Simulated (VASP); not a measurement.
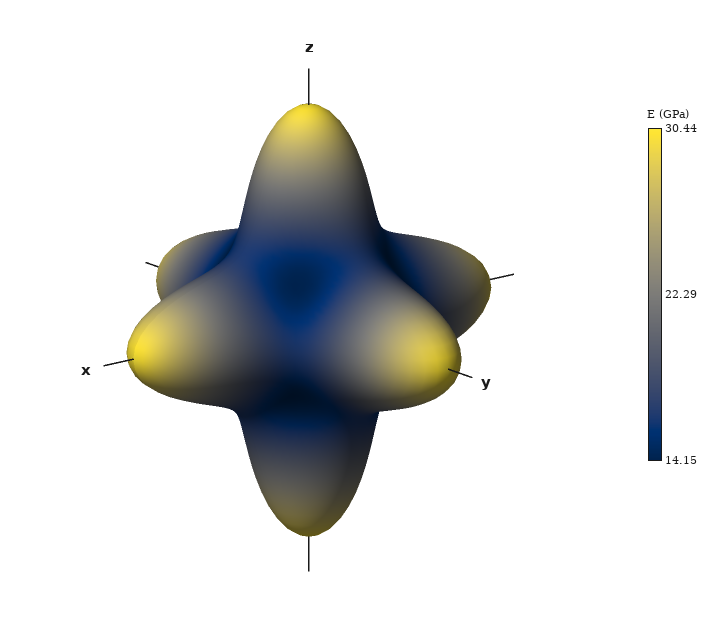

The picture above shows the Young's modulus as a surface whose radius and colour give its value in each direction for RbCl, space group Fm-3m (No. 225).

Starting cell:
```yaml
crystal:
  lattice:
    - [0.00000, 3.35155, 3.35155]
    - [3.35155, 0.00000, 3.35155]
    - [3.35155, 3.35155, 0.00000]
  atoms:
    - { symbol: Rb, position: [0.00000, 0.00000, 0.00000] }
    - { symbol: Cl, position: [0.50000, 0.50000, 0.50000] }
```

Computed with VASP 6.6.1: plane-wave DFT, no spin polarisation; elastic constants in Voigt order on the axes of the given cell. Level: PBE.

k mesh 8×8×8; occupations Gaussian; smearing width 0.03 eV; potentials VASP PAW PBE potentials, recommended; wave cutoff 600 eV; read at relaxed cell.

The cell shown is the relaxed one, at which the result was read.

Question: How anisotropic is Young's modulus?

Answer: Over all directions E runs from 14.1 to 30.4 GPa, a ratio of 2.2.

Question: What is E along the Cartesian axes and along their diagonal?

Answer: E is 30.4 GPa along x, y and z alike, and 14.1 GPa along the body diagonal x + y + z.

The computed values:

Stiffness matrix C (GPa), Voigt order:
```
      xx    yy    zz   yz   xz   xy
xx  32.0   5.4   5.4  0.0  0.0  0.0
yy   5.4  32.0   5.4  0.0  0.0  0.0
zz   5.4   5.4  32.0  0.0  0.0  0.0
yz   0.0   0.0   0.0  5.3  0.0  0.0
xz   0.0   0.0   0.0  0.0  5.3  0.0
xy   0.0   0.0   0.0  0.0  0.0  5.3
```

Timing: the PBE elastic-constant run behind this (2 atoms in its input) took 22 min of wall time on one MPI rank of AMD EPYC 9R45 (Zen 5). Command: `mpirun -np 1 vasp_std > vasp.out`. The host was shared, so the time is rough.
